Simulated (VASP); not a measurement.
**Optical-spectrum calculation, with input and output: MgB2 (part 3 of 3)**

MgB2 (3 atoms in the cell); Kohn-Sham DFT of a periodic cell, LDA, VASP PAW LDA potentials, recommended, no spin polarisation (VASP 6.6.1); cutoff 520 eV, 20×20×16 k-mesh, fermi-dirac of 0.05 eV. The structure derives from an entry of the Crystallography Open Database.

Geometry of the input (Å; fractional positions):
```
3.0850  0.0000  0.0000
-1.5425  2.6717  0.0000
0.0000  0.0000  3.5230
Mg 0.0000  0.0000  0.0000
B  0.3333  0.6667  0.5000
B  0.6667  0.3333  0.5000
```

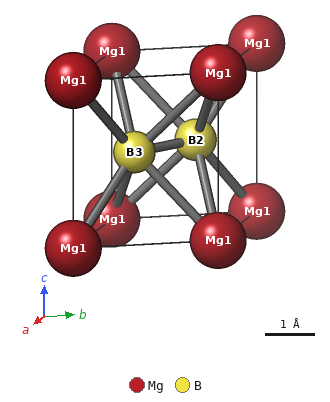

The structure as given in the input (ball-and-stick view of the cell of the calculation, seen slightly off an axis; atoms are numbered from 1 in the order of the input).

## Parts of OUTCAR, continued
```
  frequency dependent IMAGINARY DIELECTRIC FUNCTION (independent particle, no local field effects) current-current
     E(ev)      X         Y         Z        XY        YZ        ZX
  --------------------------------------------------------------------------------------------------------------
     0.00000    91.19315    91.19315    14.36080    -0.00000     0.00000     0.00000
     0.77684     3.97509     3.97509     1.49315     0.00000     0.00000     0.00000
     1.55368     5.78464     5.78464     0.84929     0.00000     0.00000    -0.00000
     2.33053    11.77030    11.77030     0.77629     0.00000     0.00000     0.00000
     3.10737     3.66073     3.66073     0.98786     0.00000     0.00000    -0.00000
     3.88421     1.90859     1.90859     2.15477    -0.00000     0.00000    -0.00000
     4.66105     2.95278     2.95278    16.77129     0.00000    -0.00000     0.00000
     5.43789     4.07808     4.07808    11.24568     0.00000    -0.00000    -0.00000
     6.21474     5.57921     5.57921     6.27092     0.00000    -0.00000    -0.00000
     6.99158    12.90673    12.90673     5.70800     0.00000    -0.00000    -0.00000
     7.76842     9.49894     9.49894     1.97289     0.00000    -0.00000     0.00000
     8.54526     6.20808     6.20808     5.88534     0.00000     0.00000     0.00000
     9.32210     2.82934     2.82934     3.05991     0.00000    -0.00000    -0.00000
    10.09895     2.49545     2.49545     2.41226     0.00000     0.00000     0.00000
    10.87579     2.01113     2.01113     2.74208     0.00000    -0.00000    -0.00000
    11.65263     1.77659     1.77659     1.50954    -0.00000    -0.00000     0.00000
    12.42947     1.34556     1.34556     1.40045    -0.00000    -0.00000     0.00000
    13.20631     0.93392     0.93392     1.32659    -0.00000    -0.00000     0.00000
    13.98316     1.01618     1.01618     1.16326     0.00000     0.00000     0.00000
    14.76000     0.61048     0.61048     0.66551     0.00000    -0.00000     0.00000
    15.53684     0.51373     0.51373     0.43123    -0.00000    -0.00000    -0.00000
    16.31368     0.57005     0.57005     0.40054    -0.00000    -0.00000     0.00000
    17.09052     0.40346     0.40346     0.36661    -0.00000    -0.00000     0.00000
    17.86737     0.35719     0.35719     0.30767    -0.00000    -0.00000    -0.00000
    18.64421     0.25751     0.25751     0.37026     0.00000     0.00000     0.00000
    19.42105     0.23748     0.23748     0.26031     0.00000    -0.00000    -0.00000
    20.19789     0.19845     0.19845     0.29261     0.00000     0.00000     0.00000
    20.97473     0.20838     0.20838     0.25156     0.00000     0.00000     0.00000
    21.75158     0.18886     0.18886     0.26681    -0.00000     0.00000     0.00000
    22.52842     0.16499     0.16499     0.19724    -0.00000    -0.00000     0.00000
    23.30526     0.15412     0.15412     0.21557    -0.00000     0.00000     0.00000
    24.08210     0.14112     0.14112     0.22341    -0.00000     0.00000     0.00000
    24.85895     0.12256     0.12256     0.21442     0.00000     0.00000     0.00000
    25.63579     0.12504     0.12504     0.17467     0.00000    -0.00000     0.00000
    26.41263     0.09990     0.09990     0.12744    -0.00000     0.00000    -0.00000
    27.18947     0.09596     0.09596     0.11168     0.00000     0.00000     0.00000
    27.96631     0.06443     0.06443     0.10103     0.00000    -0.00000    -0.00000
    28.74316     0.04694     0.04694     0.10535     0.00000     0.00000     0.00000
    29.52000     0.05017     0.05017     0.14228    -0.00000     0.00000    -0.00000
    30.29684     0.04639     0.04639     0.12219    -0.00000     0.00000     0.00000
    31.07368     0.06220     0.06220     0.12281     0.00000     0.00000    -0.00000
    31.85052     0.07552     0.07552     0.13635    -0.00000     0.00000     0.00000
    32.62737     0.06686     0.06686     0.12765     0.00000     0.00000    -0.00000
    33.40421     0.05546     0.05546     0.10078     0.00000    -0.00000    -0.00000
    34.18105     0.05151     0.05151     0.07698     0.00000     0.00000    -0.00000
    34.95789     0.03729     0.03729     0.05538     0.00000    -0.00000     0.00000
    35.73473     0.03799     0.03799     0.06814     0.00000     0.00000    -0.00000
    36.51158     0.03549     0.03549     0.04157    -0.00000     0.00000    -0.00000
    37.28842     0.03281     0.03281     0.05233     0.00000    -0.00000     0.00000
    38.06526     0.03842     0.03842     0.04273     0.00000     0.00000     0.00000
    38.84210     0.04266     0.04266     0.04720    -0.00000    -0.00000     0.00000
    39.61894     0.03943     0.03943     0.03528    -0.00000     0.00000     0.00000
    40.39579     0.03824     0.03824     0.03833     0.00000    -0.00000    -0.00000
    41.17263     0.03874     0.03874     0.03579     0.00000     0.00000    -0.00000
    41.94947     0.03904     0.03904     0.03949    -0.00000     0.00000    -0.00000
    42.72631     0.03370     0.03370     0.03209    -0.00000     0.00000    -0.00000
    43.50315     0.03187     0.03187     0.03136    -0.00000     0.00000     0.00000
    44.28000     0.02671     0.02671     0.03288     0.00000     0.00000    -0.00000
    45.05684     0.02481     0.02481     0.02321     0.00000     0.00000    -0.00000
    45.83368     0.02366     0.02366     0.02814    -0.00000    -0.00000    -0.00000
    46.61052     0.02503     0.02503     0.02704     0.00000     0.00000    -0.00000
    47.38736     0.02125     0.02125     0.02709     0.00000     0.00000     0.00000
    48.16421     0.01915     0.01915     0.02909    -0.00000    -0.00000    -0.00000
    48.94105     0.01638     0.01638     0.02446     0.00000    -0.00000    -0.00000
    49.71789     0.01448     0.01448     0.02235    -0.00000     0.00000     0.00000
    50.49473     0.01233     0.01233     0.02300     0.00000     0.00000    -0.00000
    51.27157     0.01245     0.01245     0.02104     0.00000    -0.00000    -0.00000
    52.04842     0.01091     0.01091     0.01557    -0.00000    -0.00000    -0.00000
    52.82526     0.00801     0.00801     0.01210    -0.00000     0.00000     0.00000
    53.60210     0.00716     0.00716     0.01270     0.00000     0.00000     0.00000
    54.37894     0.00717     0.00717     0.01040    -0.00000     0.00000    -0.00000
    55.15578     0.00450     0.00450     0.00907    -0.00000     0.00000     0.00000
    55.93263     0.00262     0.00262     0.00853     0.00000    -0.00000     0.00000
    56.70947     0.00214     0.00214     0.00593     0.00000     0.00000    -0.00000
    57.48631     0.00200     0.00200     0.00682     0.00000     0.00000     0.00000
    58.26315     0.00118     0.00118     0.00418    -0.00000    -0.00000     0.00000
    59.03999     0.00096     0.00096     0.00267     0.00000    -0.00000     0.00000
    59.81684     0.00076     0.00076     0.00275     0.00000    -0.00000     0.00000
    60.59368     0.00044     0.00044     0.00127     0.00000    -0.00000    -0.00000
    61.37052     0.00060     0.00060     0.00157    -0.00000    -0.00000     0.00000
    62.14736     0.00060     0.00060     0.00156     0.00000     0.00000    -0.00000
    62.92420     0.00013     0.00013     0.00031     0.00000     0.00000     0.00000
    63.70105     0.00005     0.00005     0.00010     0.00000     0.00000    -0.00000
    64.47789     0.00004     0.00004     0.00007     0.00000     0.00000    -0.00000
    65.25473     0.00003     0.00003     0.00006     0.00000     0.00000    -0.00000
    66.03157     0.00003     0.00003     0.00005     0.00000     0.00000    -0.00000
    66.80841     0.00003     0.00003     0.00004     0.00000     0.00000    -0.00000
    67.58526     0.00002     0.00002     0.00004     0.00000     0.00000    -0.00000
    68.36210     0.00002     0.00002     0.00003     0.00000     0.00000    -0.00000
    69.13894     0.00002     0.00002     0.00003     0.00000     0.00000    -0.00000
    69.91578     0.00002     0.00002     0.00003     0.00000     0.00000    -0.00000
    70.69263     0.00002     0.00002     0.00002     0.00000     0.00000    -0.00000
    71.46947     0.00001     0.00001     0.00002     0.00000     0.00000    -0.00000
    72.24631     0.00001     0.00001     0.00002     0.00000     0.00000    -0.00000
    73.02315     0.00001     0.00001     0.00002     0.00000     0.00000    -0.00000
    73.79999     0.00001     0.00001     0.00002     0.00000     0.00000    -0.00000
    74.57684     0.00001     0.00001     0.00002     0.00000     0.00000    -0.00000
    75.35368     0.00001     0.00001     0.00001     0.00000     0.00000    -0.00000
    76.13052     0.00001     0.00001     0.00001     0.00000     0.00000    -0.00000
    76.90736     0.00001     0.00001     0.00001     0.00000     0.00000    -0.00000

  frequency dependent      REAL DIELECTRIC FUNCTION (independent particle, no local field effects) current-current
     E(ev)        X           Y           Z          XY          YZ          ZX
  --------------------------------------------------------------------------------------------------------------
     0.00000    12.95535    12.95535     6.56978     0.00000     0.00000     0.00000
     0.77684     3.96179     3.96179     6.67864     0.00000     0.00000     0.00000
     1.55368     7.21615     7.21615     7.04465     0.00000     0.00000     0.00000
     2.33053     4.51454     4.51454     7.78851     0.00000    -0.00000    -0.00000
     3.10737     2.66846     2.66846     9.27835    -0.00000    -0.00000    -0.00000
     3.88421     4.35851     4.35851    13.46089     0.00000    -0.00000    -0.00000
     4.66105     7.00932     7.00932     5.34128     0.00000    -0.00000    -0.00000
     5.43789     5.55070     5.55070    -6.02150    -0.00000    -0.00000     0.00000
     6.21474     9.58611     9.58611     0.15193    -0.00000    -0.00000     0.00000
     6.99158     4.05623     4.05623    -4.70196    -0.00000    -0.00000     0.00000
     7.76842    -3.62137    -3.62137    -0.72898     0.00000     0.00000     0.00000
     8.54526    -3.89709    -3.89709     0.35899     0.00000    -0.00000     0.00000
     9.32210    -2.18006    -2.18006    -1.52058     0.00000    -0.00000    -0.00000
    10.09895    -2.15489    -2.15489    -1.46559    -0.00000    -0.00000    -0.00000
    10.87579    -1.93724    -1.93724    -1.39878    -0.00000    -0.00000    -0.00000
    11.65263    -1.30000    -1.30000    -1.30898    -0.00000     0.00000     0.00000
    12.42947    -1.53775    -1.53775    -0.69458    -0.00000     0.00000    -0.00000
    13.20631    -0.98276    -0.98276    -1.00338    -0.00000    -0.00000    -0.00000
    13.98316    -0.76193    -0.76193    -0.83007    -0.00000     0.00000    -0.00000
    14.76000    -0.72379    -0.72379    -0.69086    -0.00000    -0.00000    -0.00000
    15.53684    -0.36064    -0.36064    -0.42288    -0.00000    -0.00000     0.00000
    16.31368    -0.36270    -0.36270    -0.18308    -0.00000    -0.00000     0.00000
    17.09052    -0.16856    -0.16856     0.01635    -0.00000     0.00000    -0.00000
    17.86737    -0.11482    -0.11482     0.02143    -0.00000     0.00000    -0.00000
    18.64421     0.01337     0.01337     0.21254    -0.00000     0.00000    -0.00000
    19.42105     0.07639     0.07639     0.22782    -0.00000     0.00000     0.00000
    20.19789     0.17177     0.17177     0.33808    -0.00000    -0.00000    -0.00000
    20.97473     0.23977     0.23977     0.30589    -0.00000     0.00000    -0.00000
    21.75158     0.31008     0.31008     0.39270    -0.00000     0.00000    -0.00000
    22.52842     0.34488     0.34488     0.41032    -0.00000     0.00000    -0.00000
    23.30526     0.37538     0.37538     0.46340    -0.00000     0.00000    -0.00000
    24.08210     0.41219     0.41219     0.49607    -0.00000     0.00000    -0.00000
    24.85895     0.45236     0.45236     0.47929     0.00000     0.00000    -0.00000
    25.63579     0.46661     0.46661     0.47523    -0.00000    -0.00000    -0.00000
    26.41263     0.50503     0.50503     0.51522    -0.00000    -0.00000    -0.00000
    27.18947     0.51703     0.51703     0.57543    -0.00000    -0.00000    -0.00000
    27.96631     0.54470     0.54470     0.61127    -0.00000     0.00000    -0.00000
    28.74316     0.59427     0.59427     0.65007    -0.00000     0.00000    -0.00000
    29.52000     0.62373     0.62373     0.66642    -0.00000     0.00000    -0.00000
    30.29684     0.65359     0.65359     0.64848    -0.00000    -0.00000    -0.00000
    31.07368     0.68100     0.68100     0.67507    -0.00000    -0.00000    -0.00000
    31.85052     0.68650     0.68650     0.66876     0.00000     0.00000    -0.00000
    32.62737     0.68531     0.68531     0.66826    -0.00000     0.00000    -0.00000
    33.40421     0.69821     0.69821     0.66107    -0.00000     0.00000    -0.00000
    34.18105     0.71148     0.71148     0.67656    -0.00000    -0.00000     0.00000
    34.95789     0.72635     0.72635     0.70472    -0.00000     0.00000    -0.00000
    35.73473     0.74140     0.74140     0.71705    -0.00000    -0.00000    -0.00000
    36.51158     0.75202     0.75202     0.72325    -0.00000    -0.00000    -0.00000
    37.28842     0.77293     0.77293     0.75418    -0.00000    -0.00000    -0.00000
    38.06526     0.78304     0.78304     0.75802    -0.00000     0.00000     0.00000
    38.84210     0.78801     0.78801     0.76119    -0.00000     0.00000    -0.00000
    39.61894     0.79116     0.79116     0.77713    -0.00000     0.00000    -0.00000
    40.39579     0.79130     0.79130     0.78862    -0.00000    -0.00000    -0.00000
    41.17263     0.80219     0.80219     0.80002    -0.00000     0.00000    -0.00000
    41.94947     0.80852     0.80852     0.79869    -0.00000     0.00000    -0.00000
    42.72631     0.81112     0.81112     0.80635    -0.00000     0.00000    -0.00000
    43.50315     0.81356     0.81356     0.81631    -0.00000     0.00000    -0.00000
    44.28000     0.82391     0.82391     0.81814    -0.00000     0.00000    -0.00000
    45.05684     0.82619     0.82619     0.82928    -0.00000     0.00000    -0.00000
    45.83368     0.83357     0.83357     0.83166    -0.00000     0.00000    -0.00000
    46.61052     0.83728     0.83728     0.84300    -0.00000     0.00000    -0.00000
    47.38736     0.83896     0.83896     0.84307    -0.00000     0.00000     0.00000
    48.16421     0.84479     0.84479     0.84774    -0.00000    -0.00000    -0.00000
    48.94105     0.84971     0.84971     0.85018    -0.00000     0.00000    -0.00000
    49.71789     0.85383     0.85383     0.85267    -0.00000     0.00000    -0.00000
    50.49473     0.85921     0.85921     0.85889    -0.00000    -0.00000    -0.00000
    51.27157     0.86368     0.86368     0.85813    -0.00000    -0.00000    -0.00000
    52.04842     0.86491     0.86491     0.86030    -0.00000    -0.00000     0.00000
    52.82526     0.86910     0.86910     0.86478    -0.00000     0.00000     0.00000
    53.60210     0.87468     0.87468     0.86952    -0.00000     0.00000    -0.00000
    54.37894     0.87785     0.87785     0.87419    -0.00000    -0.00000    -0.00000
    55.15578     0.88055     0.88055     0.87903    -0.00000    -0.00000    -0.00000
    55.93263     0.88524     0.88524     0.88145    -0.00000    -0.00000    -0.00000
    56.70947     0.88953     0.88953     0.88389    -0.00000    -0.00000    -0.00000
    57.48631     0.89335     0.89335     0.88809    -0.00000    -0.00000    -0.00000
    58.26315     0.89649     0.89649     0.89023    -0.00000    -0.00000    -0.00000
    59.03999     0.90001     0.90001     0.89457    -0.00000    -0.00000    -0.00000
    59.81684     0.90299     0.90299     0.89788    -0.00000     0.00000    -0.00000
    60.59368     0.90606     0.90606     0.90147    -0.00000     0.00000    -0.00000
    61.37052     0.90897     0.90897     0.90471    -0.00000     0.00000    -0.00000
    62.14736     0.91133     0.91133     0.90712    -0.00000     0.00000    -0.00000
    62.92420     0.91385     0.91385     0.90982    -0.00000     0.00000    -0.00000
    63.70105     0.91635     0.91635     0.91294    -0.00000     0.00000    -0.00000
    64.47789     0.91869     0.91869     0.91564    -0.00000     0.00000    -0.00000
    65.25473     0.92089     0.92089     0.91811    -0.00000     0.00000    -0.00000
    66.03157     0.92298     0.92298     0.92041    -0.00000     0.00000    -0.00000
    66.80841     0.92497     0.92497     0.92259    -0.00000     0.00000    -0.00000
    67.58526     0.92687     0.92687     0.92465    -0.00000     0.00000    -0.00000
    68.36210     0.92869     0.92869     0.92662    -0.00000     0.00000    -0.00000
    69.13894     0.93044     0.93044     0.92849    -0.00000     0.00000    -0.00000
    69.91578     0.93212     0.93212     0.93028    -0.00000     0.00000    -0.00000
    70.69263     0.93373     0.93373     0.93199    -0.00000     0.00000    -0.00000
    71.46947     0.93528     0.93528     0.93363    -0.00000     0.00000    -0.00000
    72.24631     0.93677     0.93677     0.93521    -0.00000     0.00000    -0.00000
    73.02315     0.93821     0.93821     0.93673    -0.00000     0.00000    -0.00000
    73.79999     0.93960     0.93960     0.93818    -0.00000     0.00000    -0.00000
    74.57684     0.94093     0.94093     0.93959    -0.00000     0.00000    -0.00000
    75.35368     0.94223     0.94223     0.94094    -0.00000     0.00000    -0.00000
    76.13052     0.94347     0.94347     0.94225    -0.00000     0.00000    -0.00000
    76.90736     0.94468     0.94468     0.94351    -0.00000     0.00000    -0.00000
```

## CONTCAR
```
MgB2
   1.00000000000000
     3.0850000000000000    0.0000000000000000    0.0000000000000000
    -1.5425000000000000    2.6716883707000001    0.0000000000000000
     0.0000000000000000    0.0000000000000000    3.5230000000000001
  Mg              B
     1     2
Direct
     0.0000000000000000    0.0000000000000000    0.0000000000000000
     0.3333333332999970    0.6666666667000030    0.5000000000000000
     0.6666666667000030    0.3333333332999970    0.5000000000000000

  0.00000000E+00  0.00000000E+00  0.00000000E+00
  0.00000000E+00  0.00000000E+00  0.00000000E+00
  0.00000000E+00  0.00000000E+00  0.00000000E+00
```

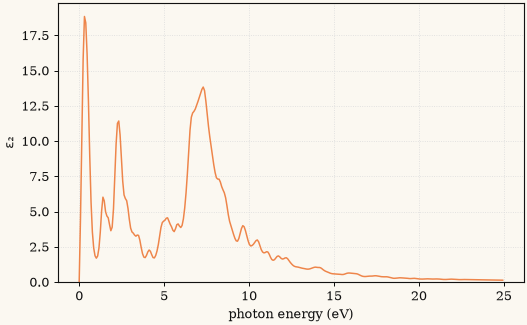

Imaginary part of the dielectric function (first component that the program prints). The highest peak, 18.8, lies at 0.31 eV.

## Summary

- outcome: converged
- space group (tolerance 0.01 Å): P6/mmm (191)
- electrons treated: 8
- free energy: −17.2498 eV
- Fermi energy of the self-consistent step: 5.179 eV
- gap on the k-point mesh: none (metallic)
- pressure: −8.19 GPa
- largest force (length of the vector): under 0.001 eV/Å
- wall time: 2.7 min
- peak memory: 0.53 GiB

The cell is under a tension of 8.2 GPa at this level, so it is not at its volume of zero pressure.

Hardware: one MPI rank of Intel Xeon Platinum 8488C (Sapphire Rapids). The host was shared with other jobs.
